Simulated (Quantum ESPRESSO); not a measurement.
## Single-point calculation of C (part 2 of 2)

The same run, continued: C (P6₃/mmc, 8 atoms in the cell); Kohn-Sham DFT of a periodic cell, PBEsol, PseudoDojo 0.4 SR PBEsol stringent, no spin polarisation (Quantum ESPRESSO 7.5); cutoff 1115.67 eV, 12×12×4 k-mesh, cold smearing of 0.01 eV. The structure derives from an entry of the Crystallography Open Database.

## Output, continued
```
    -7.6930  -6.0039  -5.9510  -1.8810   0.3175   6.9222   6.9985   8.3493
     9.0139   9.8151   9.8827  10.4043  10.5498  11.8756  12.5655  12.5730
    19.1624  19.2808  19.8922  20.6242  21.2850  21.4335  22.1226  22.2194

          k = 0.0833 0.1443 0.0765 (  3818 PWs)   bands (ev):

    -7.5848  -6.7239  -5.0314  -2.6813   1.2895   4.9586   8.4319   8.8057
     8.9934   9.5142   9.9291  10.4985  11.0833  11.5571  12.2523  12.3785
    19.1917  19.3473  20.1888  20.2383  21.1796  21.3662  22.2636  22.3546

          k = 0.0833 0.1443-0.1531 (  3816 PWs)   bands (ev):

    -7.2610  -7.2610  -3.9075  -3.9075   3.0224   3.0224   8.6651   8.6651
     9.5205   9.5205  10.6033  10.6033  11.2004  11.2004  11.9561  11.9561
    19.4100  19.4100  20.0652  20.0652  21.2359  21.2359  22.4118  22.4122

          k = 0.0833 0.2406 0.0000 (  3830 PWs)   bands (ev):

    -7.0147  -5.3403  -5.2830  -1.2790   0.9098   6.2885   6.8618   6.8744
     7.7837   8.3682   8.5023   9.3164   9.4072  10.4240  11.6702  11.8022
    18.9535  20.2289  20.2529  20.5671  21.3085  22.6254  22.6944  23.1628

          k = 0.0833 0.2406 0.0765 (  3832 PWs)   bands (ev):

    -6.9072  -6.0522  -4.3744  -2.0582   1.8431   5.2592   6.4443   7.1919
     7.8109   8.6187   8.8065   9.4506   9.8331  10.3038  11.4552  11.7043
    18.9959  19.6975  20.4252  21.0250  21.2341  21.9963  22.7799  23.1899

          k = 0.0833 0.2406-0.1531 (  3818 PWs)   bands (ev):

    -6.5855  -6.5855  -3.2641  -3.2641   3.4932   3.4932   6.7252   6.7252
     8.2756   8.2756   9.2996   9.2996  10.4552  10.4552  11.2835  11.2835
    19.2122  19.2122  20.8534  20.8534  21.4852  21.4852  22.8714  22.8714

          k = 0.0833 0.3368 0.0000 (  3847 PWs)   bands (ev):

    -6.0091  -4.3619  -4.2944  -0.3921   1.6273   4.0649   5.1797   5.2194
     7.3602   7.6860   7.7780   8.2752   8.6433   9.0691  10.7800  10.8921
    18.6377  20.0273  20.2824  20.9606  21.6931  22.2827  22.7268  24.0300

          k = 0.0833 0.3368 0.0765 (  3842 PWs)   bands (ev):

    -5.9028  -5.0584  -3.4067  -1.1467   2.4440   4.1628   4.5630   5.9182
     6.3878   7.4599   7.5745   8.3501   9.0468   9.6668  10.5942  10.9308
    18.7016  19.4997  20.6971  21.1766  21.4974  22.3691  22.7221  23.5511

          k = 0.0833 0.3368-0.1531 (  3836 PWs)   bands (ev):

    -5.5848  -5.5848  -2.3200  -2.3200   3.6101   3.6101   4.9834   4.9834
     6.7958   6.7958   7.8575   7.8575   9.7834   9.7834  10.7006  10.7006
    18.9661  18.9661  21.1133  21.1133  21.9026  21.9027  22.6993  22.6993

          k = 0.0833 0.4330 0.0000 (  3846 PWs)   bands (ev):

    -4.7011  -3.1149  -3.0147   0.7122   1.1855   2.4794   3.0889   3.9557
     5.9681   6.6521   7.3519   8.0669   8.2601   8.8256   9.9014  10.3247
    18.4843  19.8730  20.0734  20.3631  21.4935  21.6233  22.4528  24.5113

          k = 0.0833 0.4330 0.0765 (  3852 PWs)   bands (ev):

    -4.5971  -3.7739  -2.1775  -0.0518   1.4888   2.3269   3.3734   4.6190
     5.4204   6.7617   7.0459   7.6072   8.4510   9.3702   9.7580  10.3096
    18.6025  19.4027  20.4149  20.7697  21.2139  22.1125  22.5277  23.5137

          k = 0.0833 0.4330-0.1531 (  3844 PWs)   bands (ev):

    -4.2865  -4.2865  -1.1467  -1.1467   1.8590   1.8590   4.3428   4.3428
     5.8929   5.8929   7.1018   7.1018   9.1482   9.1482  10.0482  10.0482
    18.9314  18.9314  20.8960  20.8960  21.5957  21.5957  22.7415  22.7415

          k = 0.0833 0.5292 0.0000 (  3847 PWs)   bands (ev):

    -3.1933  -1.9852  -1.5868  -0.2803   0.7262   0.7770   2.5257   4.1414
     4.7007   6.2823   6.5516   7.7580   7.9773   9.0521   9.6293  10.0260
    18.6325  19.3519  20.0440  20.0561  20.7668  21.1869  22.6153  24.8329

          k = 0.0833 0.5292 0.0765 (  3852 PWs)   bands (ev):

    -3.0984  -2.3845  -1.1870  -0.2791   0.3431   1.5174   1.9907   3.5782
     5.4048   6.4479   6.7857   7.3296   8.2703   9.0250   9.2811   9.9655
    18.7627  19.4778  19.7232  20.4137  20.8557  22.0663  22.3284  23.6141

          k = 0.0833 0.5292-0.1531 (  3846 PWs)   bands (ev):

    -2.8199  -2.8199  -0.7013  -0.7013   0.9343   0.9343   2.6025   2.6025
     6.4067   6.4067   6.8913   6.8913   8.5746   8.5746   9.5516   9.5516
    19.0578  19.0578  20.3293  20.3293  21.5953  21.5953  22.9861  22.9862

          k = 0.1667 0.2887 0.0000 (  3833 PWs)   bands (ev):

    -6.1754  -4.5225  -4.4577  -0.5370   1.5512   5.0417   5.3683   5.8842
     7.2439   7.5886   7.6754   7.9070   8.3541   9.4273  10.2968  11.0376
    19.2142  20.8406  21.2592  21.3080  21.7245  22.6264  23.2904  23.4277

          k = 0.1667 0.2887 0.0765 (  3832 PWs)   bands (ev):

    -6.0689  -5.2224  -3.5655  -1.2947   2.4127   4.9119   5.1649   6.0312
     6.7296   7.0157   7.5653   8.2988   9.0983   9.2762  10.3090  11.0904
    19.5199  20.4356  20.8158  21.2870  21.9654  22.2612  23.4249  23.8527

          k = 0.1667 0.2887-0.1531 (  3838 PWs)   bands (ev):

    -5.7502  -5.7502  -2.4741  -2.4741   3.8156   3.8156   5.5796   5.5796
     6.5544   6.5544   8.2069   8.2069   9.1411   9.1411  10.8391  10.8391
    20.0783  20.0783  20.6770  20.6770  22.1379  22.1379  23.6894  23.6895

          k = 0.1667 0.3849 0.0000 (  3838 PWs)   bands (ev):

    -5.0217  -3.4099  -3.3271   0.4684   1.8402   3.3974   4.1867   4.2034
     5.8634   6.2335   6.6410   7.9191   8.0658   8.7221   9.3719  10.0222
    19.0167  21.0032  21.2238  22.1221  22.1314  22.3051  23.3494  23.9174

          k = 0.1667 0.3849 0.0765 (  3839 PWs)   bands (ev):

    -4.9168  -4.0856  -2.4672  -0.2781   2.3484   3.3239   4.1044   4.8181
     5.6336   6.1279   7.0246   7.0962   7.6986   8.8213   9.7316  10.2416
    19.3815  20.4770  21.0863  21.6903  22.1068  22.6173  23.4595  24.0336

          k = 0.1667 0.3849-0.1531 (  3858 PWs)   bands (ev):

    -4.6035  -4.6035  -1.4115  -1.4115   2.8865   2.8865   4.8814   4.8814
     5.7359   5.7359   6.6844   6.6844   8.1950   8.1950  10.2674  10.2674
    20.0378  20.0378  20.9952  20.9952  22.3600  22.3600  23.7494  23.7494

          k = 0.1667 0.4811 0.0000 (  3838 PWs)   bands (ev):

    -3.5996  -2.1126  -1.9521   0.5261   1.4572   1.7964   2.5390   4.4819
     4.9419   5.0471   6.0484   6.7697   7.8237   8.8044   9.1319   9.3001
    19.0639  20.6834  20.8276  21.3126  22.0195  22.2027  23.5386  23.9954

          k = 0.1667 0.4811 0.0765 (  3849 PWs)   bands (ev):

    -3.4988  -2.7076  -1.2118   0.3928   1.0775   1.7953   2.7287   4.3749
     5.0937   5.2670   6.1067   6.8315   7.5701   8.3962   9.1248   9.6436
    19.3343  19.9825  21.2137  21.5158  21.6999  22.8435  23.4157  23.5678

          k = 0.1667 0.4811-0.1531 (  3844 PWs)   bands (ev):

    -3.1988  -3.1988  -0.3276  -0.3276   1.2704   1.2704   3.5357   3.5357
     5.5349   5.5349   6.4432   6.4432   7.6739   7.6739   9.5516   9.5516
    19.6686  19.6686  21.2604  21.2604  22.2786  22.2786  23.8937  23.8938

          k = 0.1667 0.5774 0.0000 (  3845 PWs)   bands (ev):

    -2.3415  -1.7187  -0.8816   0.0162   0.3587   0.7360   3.3513   3.5211
     4.6495   5.4724   5.5448   6.4175   7.3610   8.6683   9.1819   9.2474
    19.3625  19.9960  20.8094  21.1515  21.8484  21.9732  23.6253  24.1486

          k = 0.1667 0.5774 0.0765 (  3845 PWs)   bands (ev):

    -2.2622  -1.8066  -0.9325  -0.3603   0.7705   1.2665   2.7010   3.0451
     4.8585   5.6074   6.1476   6.3518   7.6726   8.1164   9.0373   9.3158
    19.5347  19.5551  20.9983  21.5717  21.9579  22.1618  23.4939  23.7287

          k = 0.1667 0.5774-0.1531 (  3850 PWs)   bands (ev):

    -2.0476  -2.0476  -0.7707  -0.7707   1.6287   1.6287   2.1858   2.1858
     5.2240   5.2240   6.9298   6.9298   7.4663   7.4663   9.1207   9.1207
    19.5037  19.5037  21.2321  21.2321  22.5700  22.5700  23.8401  23.8401

          k = 0.2500 0.4330 0.0000 (  3857 PWs)   bands (ev):

    -3.7451  -2.2095  -2.0890   1.1657   1.5357   2.3965   3.1178   4.2098
     4.6202   4.7547   5.2362   7.0184   7.7792   8.1582   9.0084   9.1282
    18.9402  20.9976  21.1811  22.4342  22.9030  23.6318  23.9107  24.2803

          k = 0.2500 0.4330 0.0765 (  3838 PWs)   bands (ev):

    -3.6432  -2.8389  -1.2951   0.6351   1.6597   2.2127   3.2682   4.1804
     4.7549   4.9059   5.9268   6.6128   7.0888   7.8571   9.3237   9.4649
    19.1438  20.2813  20.9882  22.8207  23.3133  23.7306  24.0753  24.6908

          k = 0.2500 0.4330-0.1531 (  3850 PWs)   bands (ev):

    -3.3391  -3.3391  -0.3266  -0.3266   1.9011   1.9011   3.6339   3.6339
     5.4579   5.4579   6.0810   6.0810   7.0227   7.0227   9.6422   9.6422
    19.5098  19.5098  21.7066  21.7066  23.8102  23.8102  24.6961  24.6961

          k = 0.2500 0.5292 0.0000 (  3854 PWs)   bands (ev):

    -2.2806  -1.1106  -0.7538   0.0214   1.1672   1.6379   2.7681   3.5789
     3.9396   4.0993   5.7040   5.8889   7.1863   7.6848   8.4713   9.3447
    19.2574  20.0458  21.2537  21.9376  22.6556  23.8472  24.6222  25.0148

          k = 0.2500 0.5292 0.0765 (  3846 PWs)   bands (ev):

    -2.1879  -1.4938  -0.4275   0.0531   1.1274   1.9503   2.3597   3.3333
     3.8385   4.5352   5.4994   6.3732   6.6590   7.9281   8.6699   9.1525
    18.9980  19.4913  21.6029  22.6487  23.4799  23.9430  24.4615  24.7097

          k = 0.2500 0.5292-0.1531 (  3840 PWs)   bands (ev):

    -1.9162  -1.9162  -0.1093  -0.1093   1.5783   1.5783   2.6046   2.6046
     4.3864   4.3864   5.7606   5.7606   7.4513   7.4513   8.9426   8.9426
    18.9248  18.9248  22.7065  22.7065  23.8171  23.8171  24.7526  24.7526

          k = 0.3333 0.5774 0.0000 (  3861 PWs)   bands (ev):

    -1.1439  -0.6732  -0.6732  -0.0492   1.0637   2.0093   2.0093   3.1186
     3.1186   4.0870   5.9610   5.9610   6.2804   7.7650   7.7650   9.4330
    19.6266  19.6266  21.3782  21.8922  21.8922  25.7273  25.8421  25.8516

          k = 0.3333 0.5774 0.0765 (  3849 PWs)   bands (ev):

    -1.0500  -0.6640  -0.6640  -0.3577   1.5446   1.8412   1.8412   3.4772
     3.5052   3.5052   5.4659   5.4659   6.9494   8.0882   8.0882   9.0488
    19.0108  19.0108  21.9048  22.9802  22.9802  24.9136  25.7625  25.8278

          k = 0.3333 0.5774-0.1531 (  3840 PWs)   bands (ev):

    -0.7751  -0.7751  -0.6546  -0.6546   1.7170   1.7170   2.4621   2.4621
     4.0301   4.0301   4.8591   4.8591   8.0907   8.0907   8.3422   8.3422
    18.5871  18.5871  23.2601  23.2601  24.4998  24.4998  25.2606  25.2608

     the Fermi energy is    17.3874 ev

!    total energy              =     -96.06139759 Ry
     estimated scf accuracy    <          6.9E-10 Ry
     smearing contrib. (-TS)   =       0.00000000 Ry
     internal energy E=F+TS    =     -96.06139759 Ry

     The total energy is F=E-TS. E is the sum of the following terms:
     one-electron contribution =      32.97890430 Ry
     hartree contribution      =       7.64847598 Ry
     xc contribution           =     -34.46610070 Ry
     ewald contribution        =    -102.22267716 Ry

     convergence has been achieved in   8 iterations

     Forces acting on atoms (cartesian axes, Ry/au):

     atom    1 type  1   force =    -0.00000000   -0.00000000    0.01260762
     atom    2 type  1   force =     0.00000000    0.00000000    0.01260762
     atom    3 type  1   force =     0.00000000    0.00000000   -0.01260762
     atom    4 type  1   force =    -0.00000000   -0.00000000   -0.01260762
     atom    5 type  1   force =     0.00000000   -0.00000000    0.01285594
     atom    6 type  1   force =    -0.00000000    0.00000000    0.01285594
     atom    7 type  1   force =     0.00000000   -0.00000000   -0.01285594
     atom    8 type  1   force =    -0.00000000    0.00000000   -0.01285594

     Total force =     0.036013     Total SCF correction =     0.000014

     Computing stress (Cartesian axis) and pressure

          total   stress  (Ry/bohr**3)                   (kbar)     P=      -28.52
  -0.00047606  -0.00000000   0.00000000          -70.03       -0.00        0.00
  -0.00000000  -0.00047606   0.00000000           -0.00      -70.03        0.00
   0.00000000  -0.00000000   0.00037041            0.00       -0.00       54.49

=------------------------------------------------------------------------------=
   JOB DONE.
=------------------------------------------------------------------------------=
```

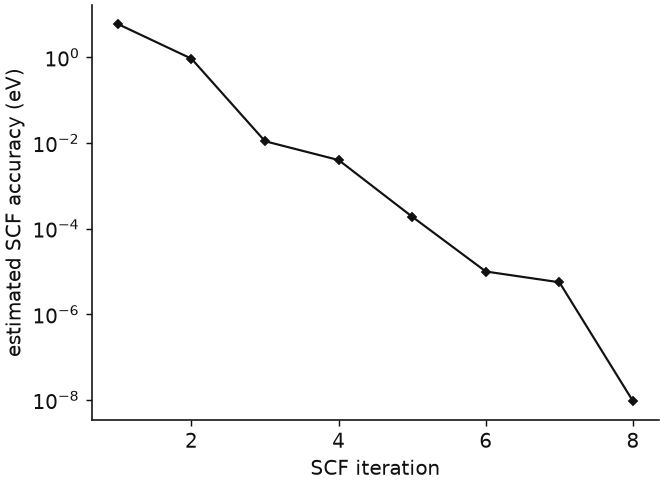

Figure 1. Convergence of the self-consistent field: estimated SCF accuracy against the iteration. The field takes 8 iterations in all.

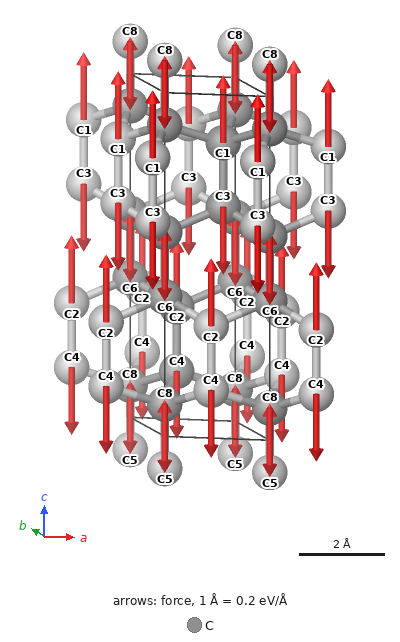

Figure 2. Forces on the atoms as red arrows (ball-and-stick view of the cell of the calculation, seen slightly off an axis; neighbours outside the cell are drawn fainter; atoms are numbered from 1 in the order of the input). The largest act on C5, C6, C7, C8 (0.33 eV/Å); C1, C2, C3, C4 (0.32 eV/Å). The geometry is not a stationary point of this energy.

The run was set up as follows.

## Input
```
&CONTROL
  calculation = 'scf'
  prefix = 'pwscf'
  outdir = './tmp'
  pseudo_dir = './pseudo'
  tprnfor = .true.
  tstress = .true.
  disk_io = 'nowf'
/
&SYSTEM
  ibrav = 0
  nat = 8
  ntyp = 1
  ecutwfc = 82
  nbnd = 24
  occupations = 'smearing'
  smearing = 'mv'
  degauss = 0.00073499
/
&ELECTRONS
  conv_thr = 1.6d-09
  electron_maxstep = 120
  mixing_beta = 0.5
/
ATOMIC_SPECIES
C     12.0110 C.upf
CELL_PARAMETERS angstrom
   2.5221000000    0.0000000000    0.0000000000
  -1.2610500000    2.1842026709    0.0000000000
   0.0000000000    0.0000000000    8.2371000000
ATOMIC_POSITIONS crystal
C      0.6666666667    0.3333333333    0.8437500000
C      0.3333333333    0.6666666667    0.3437500000
C      0.6666666667    0.3333333333    0.6562500000
C      0.3333333333    0.6666666667    0.1562500000
C      0.0000000000    0.0000000000    0.9062500000
C      0.0000000000    0.0000000000    0.4062500000
C      0.0000000000    0.0000000000    0.5937500000
C      0.0000000000    0.0000000000    0.0937500000
K_POINTS automatic
12 12 4 0 0 0
```

Launched with:
```bash
OMP_NUM_THREADS=1 pw.x -in pw.in > pw.out
```

## Results in brief

```json
{"quantity": "outcome", "value": "converged"}
{"quantity": "space group (tolerance 0.01 Å)", "value": "P6₃/mmc (194)"}
{"quantity": "electrons treated", "value": "32"}
{"quantity": "free energy", "value": "−1306.9819 eV"}
{"quantity": "Fermi energy", "value": "17.387 eV"}
{"quantity": "gap on the k-point mesh", "value": "4.32 eV"}
{"quantity": "pressure", "value": "−2.85 GPa"}
{"quantity": "largest force (length of the vector)", "value": "0.331 eV/Å"}
{"quantity": "hardware", "value": "1 thread of Arm Neoverse V1, 24 GiB of memory available, shared host"}
{"quantity": "wall time", "value": "77 s"}
{"quantity": "peak memory", "value": "0.13 GiB"}
```
